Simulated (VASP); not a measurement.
# A series of single points on VClO

System: VClO (Pmmn, 6 atoms in the cell).
Method: Kohn-Sham DFT of a periodic cell, PBEsol, VASP PAW PBE potentials, recommended, spin-polarised (VASP 6.6.1).

The 7 runs differ only in the geometry, by an even scaling of the cell at fixed fractional positions. The structure derives from an entry of the Crystallography Open Database.

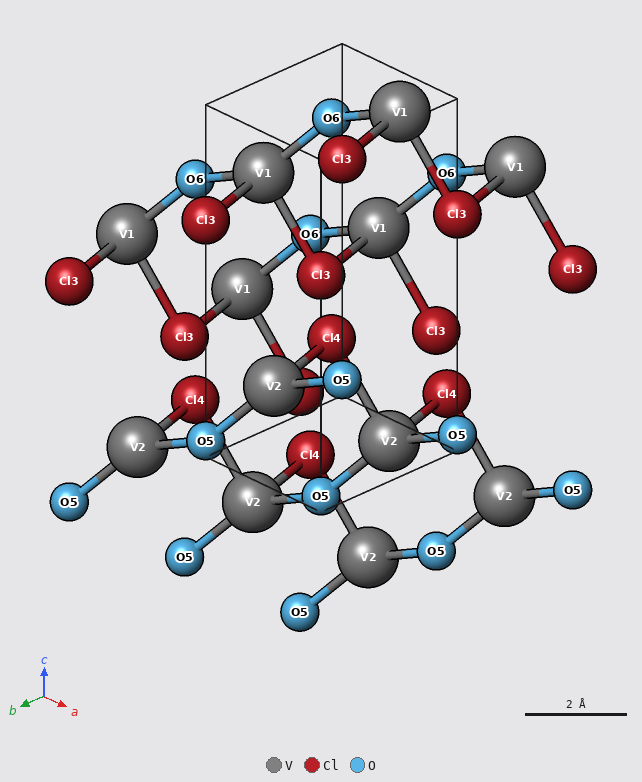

Figure 1. The structure of run 4 (ball-and-stick view of the cell of the calculation, repeated 2 × 2 × 1, seen at an oblique angle; atoms are numbered from 1 in the order of the input). An atom can appear more than once, as a periodic image.

## INCAR of run 4
```
PREC = Accurate
ENCUT = 520
EDIFF = 1E-7
ISMEAR = -1
SIGMA = 0.05
LREAL = False
LASPH = True
NELM = 120
ALGO = Normal
ISIF = 2
LWAVE = False
LCHARG = False
ISPIN = 2
MAGMOM = 2 2 0 0 0 0
LORBIT = 11
LMAXMIX = 4
GGA = PS
NBANDS = 39
KPAR = 2
```

## KPOINTS of run 4
```
regular mesh
0
Gamma
  8 7 4
```

## POSCAR of run 4
```
VClO
1.0
    3.3000000000      0.0000000000      0.0000000000
    0.0000000000      3.7800000000      0.0000000000
    0.0000000000      0.0000000000      7.9100000000
V Cl O
2 2 2
Direct
    0.5000000000      0.0000000000      0.8852000000
    0.0000000000      0.5000000000      0.1148000000
    0.0000000000      0.0000000000      0.6721000000
    0.5000000000      0.5000000000      0.3279000000
    0.0000000000      0.0000000000      0.0458000000
    0.5000000000      0.5000000000      0.9542000000
```

Command:
```bash
cat potpaw_PBE.64/V_sv/POTCAR potpaw_PBE.64/Cl/POTCAR potpaw_PBE.64/O/POTCAR > POTCAR
mpirun -np 2 vasp_std > vasp.out
```

Run 5 differs from it as follows:
```diff
-    3.3000000000      0.0000000000      0.0000000000
-    0.0000000000      3.7800000000      0.0000000000
-    0.0000000000      0.0000000000      7.9100000000
+    3.3218549415      0.0000000000      0.0000000000
+    0.0000000000      3.8050338421      0.0000000000
+    0.0000000000      0.0000000000      7.9623856326
```

## Results, with one run withheld

```csv
run,volume per atom (Å³),"free energy per atom, from the lowest run given (meV)",pressure (GPa)
1,15.458,10.07,5.09
2,15.787,2.27,2.26
3,16.116,0.00,−0.27
4,16.445,2.66,−2.55
5,16.774,?,?
6,17.103,20.81,−6.41
7,17.432,35.42,−8.04
```

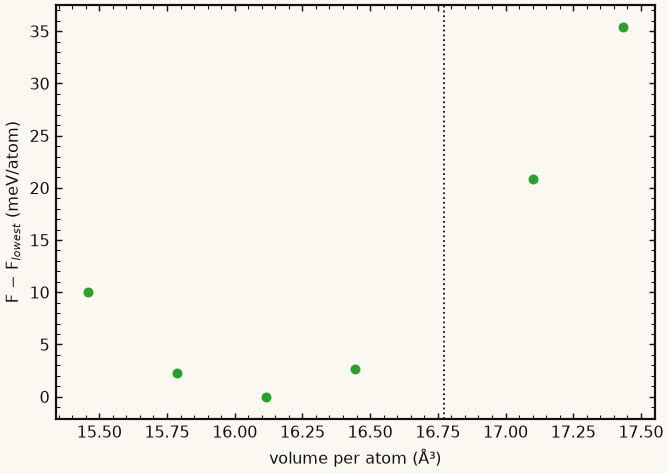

Figure 2. Free energy per atom of the runs given; the dotted line marks run 5.

What should run 5 give?

A cubic polynomial in V^(−2/3) (the Birch–Murnaghan form), fitted to the 6 runs given, misses them by under 0.01 meV per atom. With x = V^(−2/3) − 0.15513 Å⁻², it reads F = 1.6054 − 1871.5 x + 5.4022e+05 x² + 6.9338e+05 x³ (meV per atom). At run 5 it gives 9.75 meV per atom, and the run itself gives 9.75. The slope of the fit gives a pressure −dF/dV of −4.45 GPa there, and the run prints −4.58 GPa. The two needn't agree exactly: the fit is approximate, and the printed stress carries an error of its own. The fit has its minimum at 16.097 Å³ per atom, where V d²F/dV² gives 118 GPa. Cell shape and fractional positions are held, so this is the stiffness under even scaling; the relaxed bulk modulus wasn't computed and can be far lower in a crystal of layers, chains or molecules like this one.

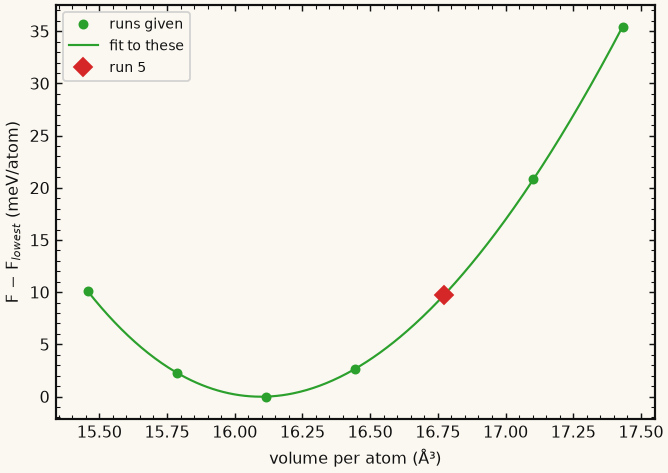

Figure 3. The fit and the withheld run.

## OSZICAR and lines of OUTCAR (run 5)
```
N       E                     dE             d eps       ncg     rms          rms(c)
DAV:   1     0.599429467553E+03    0.59943E+03   -0.28196E+04  9784   0.132E+03
DAV:   2    -0.583265094556E+01   -0.60526E+03   -0.57485E+03 10091   0.406E+02
DAV:   3    -0.514294500579E+02   -0.45597E+02   -0.44889E+02 10919   0.118E+02
DAV:   4    -0.522379091157E+02   -0.80846E+00   -0.80705E+00 10930   0.163E+01
DAV:   5    -0.522509631318E+02   -0.13054E-01   -0.13051E-01 11151   0.207E+00    0.310E+01
DAV:   6    -0.454569529535E+02    0.67940E+01   -0.40493E+01 10878   0.476E+01    0.133E+01
DAV:   7    -0.446730172604E+02    0.78394E+00   -0.89385E+00 10139   0.280E+01    0.120E+01
DAV:   8    -0.444305226219E+02    0.24249E+00   -0.11170E+00 10928   0.731E+00    0.328E+00
DAV:   9    -0.444459832962E+02   -0.15461E-01   -0.17490E-01 12052   0.289E+00    0.114E+00
DAV:  10    -0.444417529587E+02    0.42303E-02   -0.50843E-02 10242   0.176E+00    0.690E-01
DAV:  11    -0.444411725778E+02    0.58038E-03   -0.46799E-03 11246   0.461E-01    0.374E-01
DAV:  12    -0.444405567955E+02    0.61578E-03   -0.33903E-03 10650   0.352E-01    0.130E-01
DAV:  13    -0.444405736039E+02   -0.16808E-04   -0.35465E-04 10416   0.125E-01    0.693E-02
DAV:  14    -0.444405788463E+02   -0.52425E-05   -0.96988E-05 10485   0.605E-02    0.277E-02
DAV:  15    -0.444405901673E+02   -0.11321E-04   -0.15144E-05 10545   0.231E-02    0.147E-02
DAV:  16    -0.444405934589E+02   -0.32916E-05   -0.27927E-06 10312   0.112E-02    0.846E-03
DAV:  17    -0.444405956154E+02   -0.21565E-05   -0.27286E-06 10049   0.809E-03    0.461E-03
DAV:  18    -0.444405960973E+02   -0.48185E-06   -0.29440E-07  9283   0.327E-03    0.306E-03
DAV:  19    -0.444405964107E+02   -0.31343E-06   -0.42122E-07  8775   0.354E-03    0.109E-03
DAV:  20    -0.444405964423E+02   -0.31619E-07   -0.38574E-08  6774   0.138E-03
   1 F= -.44440596E+02 E0= -.44416275E+02  d E =-.486424E-01  mag=     4.0000
[... from OUTCAR:]
  free energy    TOTEN  =       -44.44059644 eV
  energy without entropy =      -44.39195407  energy(sigma->0) =      -44.41627526
 E-fermi :   4.3051     XC(G=0):  -9.8488     alpha+bet :-10.2313
  free  energy   TOTEN  =       -44.4405964423 eV
  energy  without entropy=      -44.3919540729  energy(sigma->0) =      -44.41627526
```

Wall-clock times with 6 atoms in the input: PBEsol equation of state (6 runs), 3.1 to 4.1 min each; PBEsol single point, 3.8 min. They ran on 2 MPI ranks of Intel Xeon Platinum 8375C (Ice Lake). Each time covers all that its run computed. The hosts were shared, so the times are rough.
